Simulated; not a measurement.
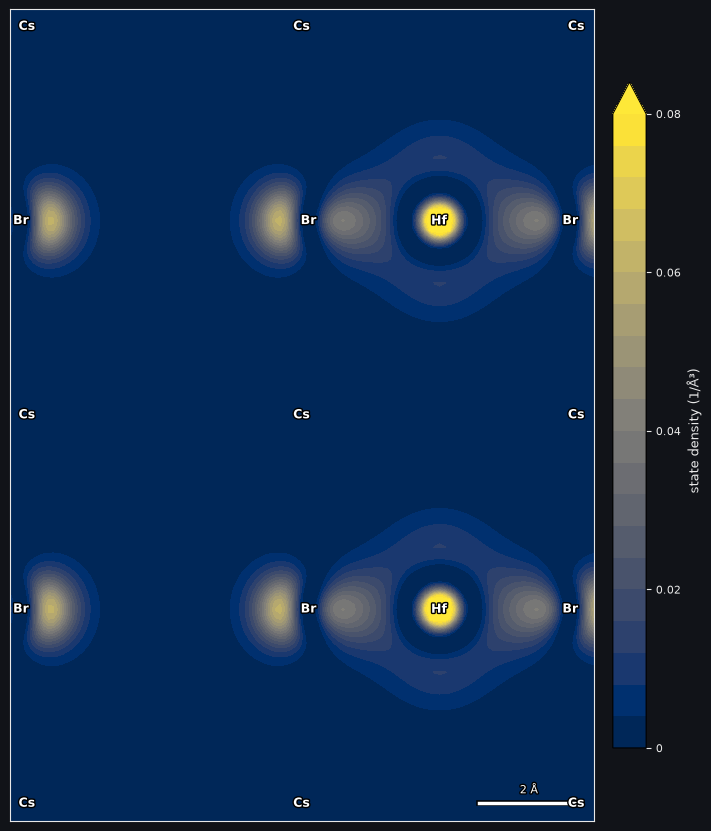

Cs2HfBr6. Density of the Kohn–Sham states from −3.7 to −3.1 eV about the valence-band maximum (a separate group of bands), scaled to one electron a cell: a map on the (011) plane of the conventional cell.

Space group Fm-3m. The cell comes from a database of computed structures, not from a measurement.

Computed with DFT PBE, scalar-relativistic, plane waves, PAW.

Core electrons are frozen (PAW), so the fields are smoothed inside the atomic spheres.

**Which atoms and orbitals make up these states?**

Löwdin projections on the PAW files' atomic orbitals give Br 4p (75 %) and Hf 6s (15 %).
- In space (atomic cells sized by Bader volumes) the density divides as Br about 90 %, Hf little and Cs little.
- The group holds 2 electrons when full, in the cell of the calculation (9 atoms).

Run time: 11 s on 2 threads of Arm Neoverse N1 (shared host), peak memory 0.64 GiB.
